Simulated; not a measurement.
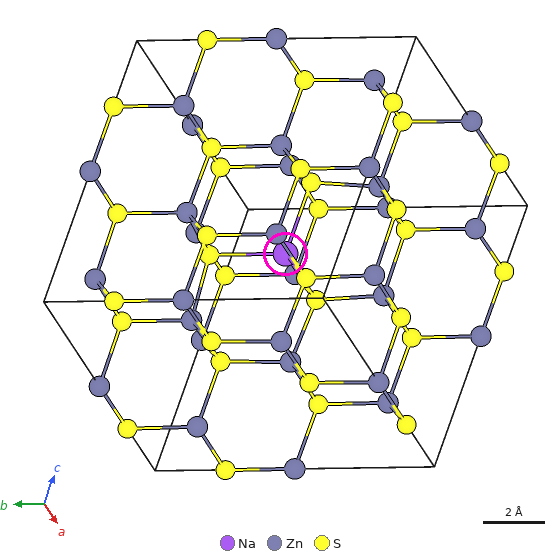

This ball-and-stick model is shown from a general direction. The lines enclose the supercell; boundary atoms appear with their images. The host is ZnS, in a cell of 32 sites, and the cell carries a charge of -1. A ring marks the defect's site.

### Name the defect and give its surroundings.

Sodium on a zinc site (a substitutional impurity). It is bonded to four S in a tetrahedral arrangement at about 2.5 Å.

The atoms were relaxed in the host's cell with the program, DFT PBEsol, scalar-relativistic, plane waves, PAW.

Time and hardware: the PBEsol relaxation behind this (32 atoms in its input) needed 26 s of wall time on 8 threads of Arm Neoverse V1, with a peak memory of 1.4 GiB. The machine was shared, and the program was a development build.
